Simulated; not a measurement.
## Geometry relaxation, with input and output: W₆SiS₁₂F₂ (part 1 of 3)

- system: W₆SiS₁₂F₂ (slab, 21 atoms in the cell)
- method: DFT PBE+D3(BJ), scalar-relativistic, plane waves, PAW, no spin polarisation

The structure derives from an entry of the Crystallography Open Database. The input holds or restrains some coordinates. Forces given for the steps count only the free coordinates. It belongs to a series of runs on one base structure; here: SiF2 put at a hollow W-W-S site. Figures and captions count atoms from 1; the log counts them from 0 in places.

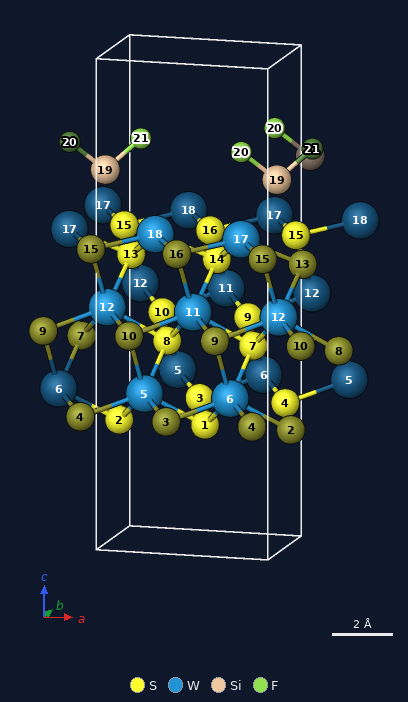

Fig. 1: The input geometry (ball-and-stick view of the cell of the calculation, with the vacuum cut short, seen slightly off an axis; neighbours outside the cell are drawn fainter; atoms are numbered from 1 in the order of the input). An atom can appear more than once, as a periodic image.

### Input file
```yaml
crystal:
  lattice:
    - [6.3144062729, 0.0, 0.0]
    - [-1.5786015682, 6.1076901129, 0.0]
    - [0.0, 0.0, 26.5343891635]
  atoms:
    - { symbol: S, position: [0.5752892145, 0.3011568582, 0.3203390117] }
    - { symbol: S, position: [0.0752892145, 0.3011568582, 0.3203390117] }
    - { symbol: S, position: [0.4479885925, 0.7919543701, 0.338027197] }
    - { symbol: S, position: [0.9479885925, 0.7919543701, 0.338027197] }
    - { symbol: W, position: [0.2671812126, 0.0687248504, 0.3631500472] }
    - { symbol: W, position: [0.7671812126, 0.0687248504, 0.3631500472] }
    - { symbol: S, position: [0.8419897763, 0.3679591053, 0.4222296088] }
    - { symbol: S, position: [0.3419897763, 0.3679591053, 0.4222296088] }
    - { symbol: S, position: [0.7169624967, 0.8678164434, 0.4417659448] }
    - { symbol: S, position: [0.2169624967, 0.8678164434, 0.4417659448] }
    - { symbol: W, position: [0.535808851, 0.1431960836, 0.4676986847] }
    - { symbol: W, position: [0.035808851, 0.1431960836, 0.4676986847] }
    - { symbol: S, position: [0.1142477396, 0.4569818784, 0.5264308564] }
    - { symbol: S, position: [0.6142477396, 0.4569818784, 0.5264308564] }
    - { symbol: S, position: [0.9826442907, 0.9305222965, 0.5473380088] }
    - { symbol: S, position: [0.4826442907, 0.9305222965, 0.5473380088] }
    - { symbol: W, position: [0.8031345219, 0.2125039843, 0.561854828] }
    - { symbol: W, position: [0.3031345219, 0.2125039843, 0.561854828] }
    - { symbol: Si, position: [0.0296377782, 0.1185100884, 0.6432586239] }
    - { symbol: F, position: [-0.1491265699, -0.0284108988, 0.6806144857] }
    - { symbol: F, position: [0.2084021262, 0.2654310756, 0.6806144857] }
basis:
  ecutwfc: 420
kpoints:
  mp_grid: { grid: [5, 5, 1] }
hamiltonian:
  xc: pbe
  dispersion: d3bj
scf:
  occupations: { method: gaussian, width: 0.05 }
output:
  forces: true
  eigenvalues: true
  write_density: true
  write_potential: true
  elf: true
  volumetric_format: npy
relax:
  adjacent_minimum: "off"
  f_tol: 0.03
  max_steps: 70
  constraints: [{ sites: [0, 1, 2, 3, 4, 5, 6, 7] }]
efield:
  axis: 3
  dipole_correction: true
  ramp_width: 0.04
```

Run as:
```bash
dft run input.yaml --threads 4 --pin off --max-ram 10240MiB --backend cpu --events-out ev --progress --plain --runs-dir out
```

### What the program printed
```
Engine: dft, aarch64-unknown-linux-gnu
Pseudopotentials: kind: paw
Pseudopotential: S, paw, valence charge 6, recommended cutoff 420 eV (normal), S.paw
Pseudopotential: W, paw, valence charge 14, recommended cutoff 420 eV (normal), W.paw
Pseudopotential: Si, paw, valence charge 4, recommended cutoff 420 eV (normal), Si.paw
Pseudopotential: F, paw, valence charge 7, recommended cutoff 420 eV (normal), F.paw
Functional definition: PBE
  parameter kappa = 0.804
  parameter beta = 0.06672455060314922
  exchange = pbe_x(kappa = kappa, mu = beta*pi^2/3)
  correlation = pbe_c(beta = beta)
Crystal: 21 atoms, lattice volume = 1023.337 Å³
Basis set: ecut = 420 eV, 20017 PW (Γ), exchange–correlation on 90×90×360 points (8 copies of the dense FFT grid, shifted against one another)
Bands: 108, of which v1, the nominal top of the filled ones, is band 87 counted from 1 (86 counted from 0)
Symmetry: 1 space group operations
Space group: P1 (ITA 1), of the structure as read, at distance tolerance 1.0e-4 Å
k-points: 13 of 25 (time reversal used)
Non-local potential: S, projectors of the file, l = 0: 2, l = 1: 2, l = 2: 2
Non-local potential: W, projectors of the file, l = 0: 3, l = 1: 2, l = 2: 2, l = 3: 1
Non-local potential: Si, projectors of the file, l = 0: 2, l = 1: 2, l = 2: 2
Non-local potential: F, projectors of the file, l = 0: 2, l = 1: 2, l = 2: 1
PAW form: soft (Blöchl's): semilocal exchange-correlation on the pseudo side does not see the compensation charge
PAW one-centre angular grid: S, 110 points (default); XC on 64 Gauss nodes
PAW one-centre angular grid: W, 590 points (default); XC on 64 Gauss nodes
PAW one-centre angular grid: Si, 110 points (default); XC on 64 Gauss nodes
PAW one-centre angular grid: F, 110 points (default); XC on 64 Gauss nodes
Initial density: superposition of atomic densities (neutral atoms: chi_scale 0, normalization atom), corrected by the library's trained network
Initial wavefunctions: pseudopotential atomic-orbital guess
Functional: x = pbe(κ = 0.804, μ = 0.2195149727645171), c = pbe(β = 0.06672455060314922)
SCF iter   1: F=—  HF=-75400.088773 eV  |F-HF|=—  |Δ(HF+E_count)|=         —  Δρ=7.93e-3  dr2=4.62e0  ethr=1.77e-3  p=0.072 e·Å  D=1.27e-2 V/Å  ΔV_dip=-0.34 eV  dr2_dipole=1.48e0  V_vac-E_F(+/−)=5.33/5.67 eV  ⟨swp⟩=7.9  Hψ=6309  notcnv=0  defer=60
efield: sawtooth ramp at fractional position 0.9805 (placed from the atoms, in the widest stretch of the axis that holds none; the zero of the levels goes with the place), width 0.0400; the density the first Hamiltonian is built on has a dipole p = 0.072 e·Å; the dipole correction subtracts the counter field D = 1.27e-2 V/Å, which shifts the + side's vacuum level by -0.34 eV against the − side's; the planar-averaged density in the ramp window peaks in size at 4.6e-6 e/Å³
preconditioner: auto → LDOS  [metal: Δε(μ)=0.026 eV  Ē_g=7.915 eV  σ=0.050 eV  W_gap=0.29  n_scr=124 (ndim 8)  ℏωp=12.8 eV  f_vac=0.597  D(μ)=12.39/eV (n_scr^D=62)  β→1.0]
SCF iter   2: F=—  HF=-75400.421712 eV  |F-HF|=—  |Δ(HF+E_count)|=   3.33e-1  Δρ=1.44e-2  dr2=2.05e1  ethr=1.77e-3  p=0.269 e·Å  D=4.76e-2 V/Å  ΔV_dip=-1.26 eV  dr2_dipole=7.26e0  V_vac-E_F(+/−)=5.41/6.68 eV  ⟨swp⟩=3.0  Hψ=1985  notcnv=0  defer=205  recentre
SCF iter   3: F=—  HF=-75399.948211 eV  |F-HF|=—  |Δ(HF+E_count)|=   4.74e-1  Δρ=4.77e-3  dr2=2.24e0  ethr=1.77e-3  p=0.099 e·Å  D=1.74e-2 V/Å  ΔV_dip=-0.46 eV  dr2_dipole=7.41e-1  V_vac-E_F(+/−)=5.49/5.95 eV  ⟨swp⟩=2.2  Hψ=1695  notcnv=0  defer=205
SCF iter   4: F=—  HF=-75399.894951 eV  |F-HF|=—  |Δ(HF+E_count)|=   5.33e-2  Δρ=1.43e-3  dr2=1.01e-1  ethr=1.29e-3  p=0.121 e·Å  D=2.15e-2 V/Å  ΔV_dip=-0.57 eV  dr2_dipole=1.99e-2  V_vac-E_F(+/−)=5.59/6.16 eV  ⟨swp⟩=1.0  Hψ=1625  notcnv=0  defer=116
SCF iter   5: F=—  HF=-75399.890778 eV  |F-HF|=—  |Δ(HF+E_count)|=   4.17e-3  Δρ=8.06e-4  dr2=2.38e-2  ethr=5.80e-5  p=0.129 e·Å  D=2.29e-2 V/Å  ΔV_dip=-0.61 eV  dr2_dipole=4.69e-3  V_vac-E_F(+/−)=5.61/6.22 eV  ⟨swp⟩=2.0  Hψ=1344  notcnv=0  defer=202
SCF iter   6: F=—  HF=-75399.890626 eV  |F-HF|=—  |Δ(HF+E_count)|=   1.52e-4  Δρ=4.54e-4  dr2=9.79e-3  ethr=1.37e-5  p=0.124 e·Å  D=2.19e-2 V/Å  ΔV_dip=-0.58 eV  dr2_dipole=3.05e-3  V_vac-E_F(+/−)=5.63/6.21 eV  ⟨swp⟩=2.0  Hψ=1484  notcnv=0  defer=202
SCF iter   7: F=—  HF=-75399.890092 eV  |F-HF|=—  |Δ(HF+E_count)|=   5.33e-4  Δρ=1.84e-4  dr2=7.18e-4  ethr=5.63e-6  p=0.120 e·Å  D=2.13e-2 V/Å  ΔV_dip=-0.56 eV  dr2_dipole=2.23e-6  V_vac-E_F(+/−)=5.64/6.20 eV  ⟨swp⟩=2.0  Hψ=1716  notcnv=0  defer=202
SCF iter   8: F=—  HF=-75399.890185 eV  |F-HF|=—  |Δ(HF+E_count)|=   9.21e-5  Δρ=9.58e-5  dr2=4.21e-4  ethr=4.13e-7  p=0.120 e·Å  D=2.12e-2 V/Å  ΔV_dip=-0.56 eV  dr2_dipole=8.71e-5  V_vac-E_F(+/−)=5.64/6.20 eV  ⟨swp⟩=2.0  Hψ=1975  notcnv=0  defer=202
SCF iter   9: F=—  HF=-75399.890191 eV  |F-HF|=—  |Δ(HF+E_count)|=   6.56e-6  Δρ=4.51e-5  dr2=7.17e-5  ethr=2.42e-7  p=0.120 e·Å  D=2.12e-2 V/Å  ΔV_dip=-0.56 eV  dr2_dipole=1.24e-5  V_vac-E_F(+/−)=5.64/6.20 eV  ⟨swp⟩=1.6  Hψ=1329  notcnv=0  defer=202
SCF iter  10: F=-75399.890187 eV  HF=-75399.890198 eV  |F-HF|=1.14e-5  |Δ(HF+E_count)|=   7.37e-6  Δρ=2.09e-5  dr2=1.61e-5  ethr=1.29e-8  p=0.120 e·Å  D=2.12e-2 V/Å  ΔV_dip=-0.56 eV  dr2_dipole=1.83e-6  V_vac-E_F(+/−)=5.64/6.20 eV  ⟨swp⟩=24.7  Hψ=16212  notcnv=0
SCF 1 converged in 10 iterations: F = -75399.890187 eV  dr2 = 1.61e-5
  Residual-converged pass: ⟨swp⟩=1.0  Hψ=1456  notcnv=0  max |occ|·‖R‖ = 7.1e-9 eV (tolerance 1.0e-8 eV)  dr2=1.61e-5  dr2_onsite=1.06e-7  max |Δocc| = 1.6e-10
  greatest PAW one-centre occupation: 1.000 electrons in one spin orbital (limit 2), on the W atom at site 5 (counted from 0), in its partial waves of l = 0
relax step   1: F+E_penalty+E_count = -75399.89018711 eV  Δ(F+E_penalty+E_count) = +0.000e0 eV  max|allowed force component| = 1.606e0 eV/Å  Δτ_max = 0.0000 Å  (10 SCF iters, dr2 threshold 2.25e-5 eV, accepted)
Initial density: handed on by an earlier stage of this run
Initial wavefunctions: those handed on with the density
iter 1 solved again at ethr=6.77e-4 eV; its pass at ethr=3.10e-3 eV (dr2=1.18e0 eV) is discarded
SCF iter   1: F=—  HF=-75400.597517 eV  |F-HF|=—  |Δ(HF+E_count)|=         —  Δρ=7.73e-3  dr2=1.21e0  ethr=6.77e-4  p=0.120 e·Å  D=2.12e-2 V/Å  ΔV_dip=-0.56 eV  dr2_dipole=2.60e-1  V_vac-E_F(+/−)=5.66/6.22 eV  ⟨swp⟩=2.2  Hψ=5252  notcnv=0  defer=151
efield: sawtooth ramp at fractional position 0.9805 (handed on by an earlier solve), width 0.0400; the density the first Hamiltonian is built on has a dipole p = 0.120 e·Å; the dipole correction subtracts the counter field D = 2.12e-2 V/Å, which shifts the + side's vacuum level by -0.56 eV against the − side's; the planar-averaged density in the ramp window peaks in size at 7.3e-7 e/Å³
preconditioner: auto → LDOS  [metal: Δε(μ)=0.015 eV  Ē_g=7.887 eV  σ=0.050 eV  W_gap=0.16  n_scr=124 (ndim 8)  ℏωp=12.8 eV  f_vac=0.597  D(μ)=13.39/eV (n_scr^D=62)  β→1.0]
SCF iter   2: F=—  HF=-75400.518530 eV  |F-HF|=—  |Δ(HF+E_count)|=   7.90e-2  Δρ=4.74e-3  dr2=8.41e-1  ethr=6.77e-4  p=0.084 e·Å  D=1.49e-2 V/Å  ΔV_dip=-0.40 eV  dr2_dipole=1.66e-1  V_vac-E_F(+/−)=5.76/6.16 eV  ⟨swp⟩=3.1  Hψ=2198  notcnv=0  defer=151
SCF iter   3: F=—  HF=-75400.453442 eV  |F-HF|=—  |Δ(HF+E_count)|=   6.51e-2  Δρ=1.56e-3  dr2=6.90e-2  ethr=4.83e-4  p=0.086 e·Å  D=1.51e-2 V/Å  ΔV_dip=-0.40 eV  dr2_dipole=4.91e-3  V_vac-E_F(+/−)=5.79/6.19 eV  ⟨swp⟩=2.0  Hψ=2305  notcnv=0  defer=198
SCF iter   4: F=—  HF=-75400.446299 eV  |F-HF|=—  |Δ(HF+E_count)|=   7.14e-3  Δρ=6.91e-4  dr2=1.20e-2  ethr=3.96e-5  p=0.077 e·Å  D=1.36e-2 V/Å  ΔV_dip=-0.36 eV  dr2_dipole=2.10e-4  V_vac-E_F(+/−)=5.83/6.19 eV  ⟨swp⟩=2.0  Hψ=1904  notcnv=0  defer=204
SCF iter   5: F=—  HF=-75400.446073 eV  |F-HF|=—  |Δ(HF+E_count)|=   2.26e-4  Δρ=3.53e-4  dr2=3.24e-3  ethr=6.92e-6  p=0.068 e·Å  D=1.20e-2 V/Å  ΔV_dip=-0.32 eV  dr2_dipole=3.53e-6  V_vac-E_F(+/−)=5.87/6.19 eV  ⟨swp⟩=2.0  Hψ=1871  notcnv=0  defer=204
SCF iter   6: F=—  HF=-75400.446091 eV  |F-HF|=—  |Δ(HF+E_count)|=   1.77e-5  Δρ=1.48e-4  dr2=6.44e-4  ethr=1.86e-6  p=0.064 e·Å  D=1.12e-2 V/Å  ΔV_dip=-0.30 eV  dr2_dipole=1.71e-5  V_vac-E_F(+/−)=5.89/6.19 eV  ⟨swp⟩=2.0  Hψ=1974  notcnv=0  defer=204
SCF iter   7: F=-75400.446070 eV  HF=-75400.446106 eV  |F-HF|=3.61e-5  |Δ(HF+E_count)|=   1.57e-5  Δρ=6.36e-5  dr2=7.73e-5  ethr=5.75e-8  p=0.062 e·Å  D=1.10e-2 V/Å  ΔV_dip=-0.29 eV  dr2_dipole=4.26e-6  V_vac-E_F(+/−)=5.90/6.19 eV  ⟨swp⟩=23.1  Hψ=17756  notcnv=0
SCF 2 converged in 7 iterations: F = -75400.446070 eV  dr2 = 7.73e-5
  greatest PAW one-centre occupation: 1.000 electrons in one spin orbital (limit 2), on the W atom at site 4 (counted from 0), in its partial waves of l = 0
relax step   2: F+E_penalty+E_count = -75400.44607012 eV  Δ(F+E_penalty+E_count) = -5.559e-1 eV  max|allowed force component| = 4.654e-1 eV/Å  Δτ_max = 0.1949 Å  (7 SCF iters, dr2 threshold 1.00e-4 eV, accepted)
[... from here on the SCF iterations and repeated set-up lines of each step are left out, up to the last step ...]
SCF 3 converged in 8 iterations: F = -75400.612955 eV  dr2 = 5.71e-6
relax step   3: F+E_penalty+E_count = -75400.61295542 eV  Δ(F+E_penalty+E_count) = -1.669e-1 eV  max|allowed force component| = 8.142e-1 eV/Å  Δτ_max = 0.1982 Å  (8 SCF iters, dr2 threshold 1.35e-5 eV, accepted)
SCF 4 converged in 6 iterations: F = -75400.701250 eV  dr2 = 4.43e-5
relax step   4: F+E_penalty+E_count = -75400.70125039 eV  Δ(F+E_penalty+E_count) = -8.829e-2 eV  max|allowed force component| = 5.708e-1 eV/Å  Δτ_max = 0.1950 Å  (6 SCF iters, dr2 threshold 5.57e-5 eV, accepted)
SCF 5 converged in 6 iterations: F = -75400.775368 eV  dr2 = 6.11e-5
relax step   5: F+E_penalty+E_count = -75400.77536778 eV  Δ(F+E_penalty+E_count) = -7.412e-2 eV  max|allowed force component| = 2.518e-1 eV/Å  Δτ_max = 0.2000 Å  (6 SCF iters, dr2 threshold 1.00e-4 eV, accepted)
SCF 6 converged in 8 iterations: F = -75400.839011 eV  dr2 = 8.95e-6
relax step   6: F+E_penalty+E_count = -75400.83901081 eV  Δ(F+E_penalty+E_count) = -6.364e-2 eV  max|allowed force component| = 2.103e-1 eV/Å  Δτ_max = 0.2000 Å  (8 SCF iters, dr2 threshold 1.23e-5 eV, accepted)
SCF 7 converged in 8 iterations: F = -75400.874777 eV  dr2 = 6.46e-6
relax step   7: F+E_penalty+E_count = -75400.87477704 eV  Δ(F+E_penalty+E_count) = -3.577e-2 eV  max|allowed force component| = 3.811e-1 eV/Å  Δτ_max = 0.1949 Å  (8 SCF iters, dr2 threshold 8.61e-6 eV, accepted)
SCF 8 converged in 6 iterations: F = -75400.896892 eV  dr2 = 2.87e-5
relax step   8: F+E_penalty+E_count = -75400.89689220 eV  Δ(F+E_penalty+E_count) = -2.212e-2 eV  max|allowed force component| = 2.596e-1 eV/Å  Δτ_max = 0.1940 Å  (6 SCF iters, dr2 threshold 1.00e-4 eV, accepted)
SCF 9 converged in 7 iterations: F = -75400.903648 eV  dr2 = 6.75e-6
relax step   9: F+E_penalty+E_count = -75400.90364835 eV  Δ(F+E_penalty+E_count) = -6.756e-3 eV  max|allowed force component| = 1.670e-1 eV/Å  Δτ_max = 0.1021 Å  (7 SCF iters, dr2 threshold 3.13e-5 eV, accepted)
SCF 10 converged in 7 iterations: F = -75400.909003 eV  dr2 = 6.17e-6
relax step  10: F+E_penalty+E_count = -75400.90900283 eV  Δ(F+E_penalty+E_count) = -5.354e-3 eV  max|allowed force component| = 8.066e-2 eV/Å  Δτ_max = 0.1218 Å  (7 SCF iters, dr2 threshold 1.15e-5 eV, accepted)
SCF 11 converged in 9 iterations: F = -75400.912569 eV  dr2 = 9.24e-7
relax step  11: F+E_penalty+E_count = -75400.91256856 eV  Δ(F+E_penalty+E_count) = -3.566e-3 eV  max|allowed force component| = 1.140e-1 eV/Å  Δτ_max = 0.1049 Å  (9 SCF iters, dr2 threshold 1.52e-6 eV, accepted)
SCF 12 converged in 11 iterations: F = -75400.850470 eV  dr2 = 8.34e-8
relax step  12: F+E_penalty+E_count = -75400.85047017 eV  Δ(F+E_penalty+E_count) = +6.210e-2 eV  max|allowed force component| = 7.042e-1 eV/Å  Δτ_max = 0.0532 Å  (11 SCF iters, dr2 threshold 3.03e-6 eV, rejected (line search))
```

The PBE+D3(BJ) relaxation behind this (21 atoms in its input) needed 17 min on 4 threads of Arm Neoverse V1, with a peak memory of 3.2 GiB. The host was shared with other jobs. The program was a development build.
